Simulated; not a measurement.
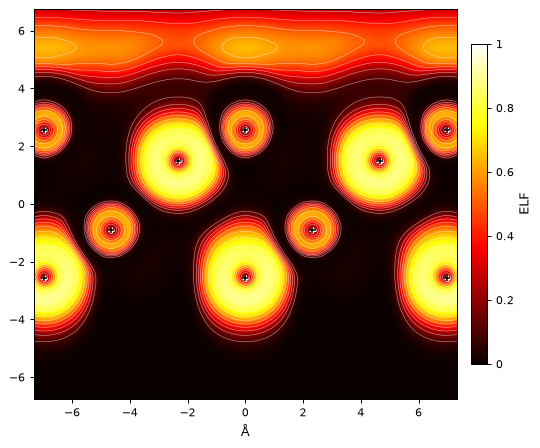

The electron localisation function on a plane through atoms (crosses mark nuclei in the plane).

Theory: DFT PBE, scalar-relativistic, plane waves, PAW.

Candidates:
A. NaH, a = 4.83 Å, b = 4.83 Å, c = 4.83 Å, α = 90.00°, β = 90.00°, γ = 90.00°. Space group Fm-3m; a cell that goes back to a database of computed crystals (as listed there, or changed since), not necessarily the ambient phase.
B. Al4Ga5P8 (cell with a defect), a = 7.79 Å, b = 7.79 Å, c = 7.79 Å, α = 90.08°, β = 119.95°, γ = 119.95°. The program warned that a starting moment wasn't kept; spin-polarised, but the moments vanished.
C. NaCl (slab), a = 8.05 Å, b = 8.05 Å, c = 20.93 Å, α = 90.00°, β = 90.00°, γ = 120.00°. Relaxed with some atoms or directions held in place (force components of up to 1.3 eV/Å remain).

Question: Which candidate gave the map?

Answer: Candidate C: NaCl on the (110) plane of the calculation cell, a cut from vacuum to vacuum, which holds Cl and Na. Na–Cl (2.56 Å): the ELF peaks at about 0.90 in the valence shell of Cl, 0.8 Å from its nucleus, and is about 0.45 at the midpoint. Na–Cl (2.85 Å): the ELF peaks at about 0.85 in the valence shell of Cl, 0.8 Å from its nucleus, and is about 0.45 at the midpoint.

Wall time of the runs: PBE cell relaxation (2 atoms), 2.5 s on one thread of Arm Neoverse V2; PBE relaxation (2 runs, 16 to 17 atoms), 22 s to 3.1 min each on 4 threads of Arm Neoverse V1. Each time covers all that its run computed. The hosts were shared with other jobs. The program was a development build.
